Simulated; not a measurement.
System: CsCl-type TiNi, space group Pm-3m, 2 atoms in the cell.

Space group Pm-3m (No. 221). a = 2.988 Å, b = 2.988 Å, c = 2.988 Å, α = 90.00°, β = 90.00°, γ = 90.00°
```csv
atom,site,symmetry,x,y,z
Ni,1a,m-3m,0.0000,0.0000,0.0000
Ti,1b,m-3m,0.5000,0.5000,0.5000
```

Computed with an electronic-structure code: PBE, built-in PAW, collinear spin, ferromagnetic start that ends with little or no moment, no spin-orbit coupling, 9×9×9 k mesh, 420 eV cutoff, Fermi-Dirac smearing of 0.05 eV.

Predict the main features of the band structure. The path is Γ–X–M–Γ–R–X|M–R.

A metal: 2 bands cross the Fermi level along this path. Bands cross the Fermi level on every line of the path. At M the nearest levels lie 0.76 eV below and 0.43 eV above the Fermi level.

The cell is at 4 GPa in this functional. The cell comes from a database of computed structures, and whether it is the stable form of this composition wasn't checked.

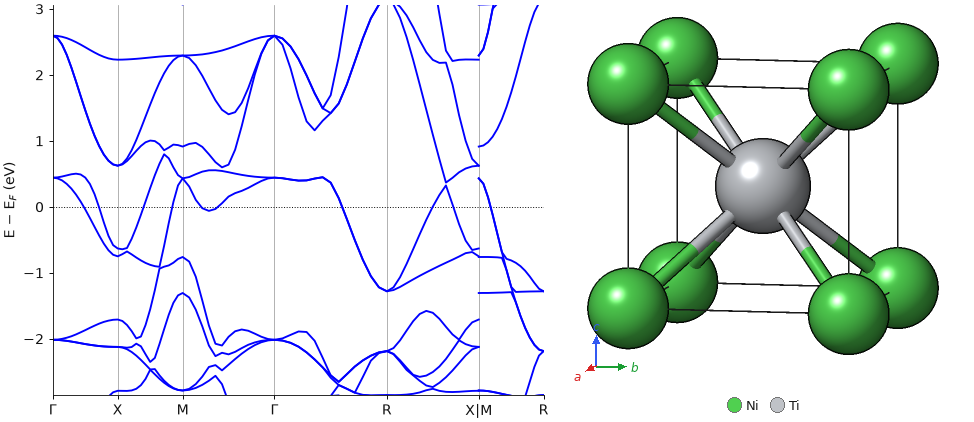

Band structure, beside the structure. Energies are counted from the Fermi level.

Timing: the PBE band structure behind this (2 atoms in its input) took 1.6 s of wall time on 2 threads of AMD EPYC 9R45 (Zen 5), with a peak memory of 0.41 GiB. The host was shared, and the program was a development build.
